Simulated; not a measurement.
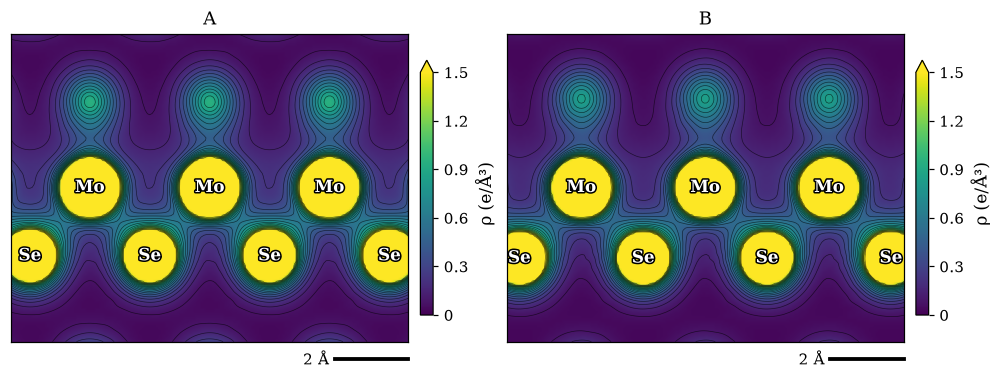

MoSe$_{2}$. The valence pseudo-density of two cells that differ in size, on the (110) plane of each (indices in the axes of the calculation cell), at one length scale and on one colour scale; one has 19.4 and the other 21.4 Å³ an atom.

Level of theory: DFT, LDA, PAW with the program's default frozen-core files, scalar-relativistic.

Core electrons are frozen (PAW), and the valence fields are smoothed inside the atomic spheres.

### Which is the denser cell? Describe the effect of the change.

Panel A is the smaller cell, by 9 % in volume. From the larger cell to the smaller, the shortest Mo–Se contact goes from 2.54 to 2.46 Å, and the density at its midpoint from 0.52 to 0.59 e/Å³; the pressure goes from −7 to 6 GPa.

Timing: of two timed runs behind this (inputs of 3 atoms), the shorter took 30 s of wall time and the longer 40 s, on one thread of Intel Xeon Platinum 8488C (Sapphire Rapids). The hosts were shared with other jobs. The program was a development build.
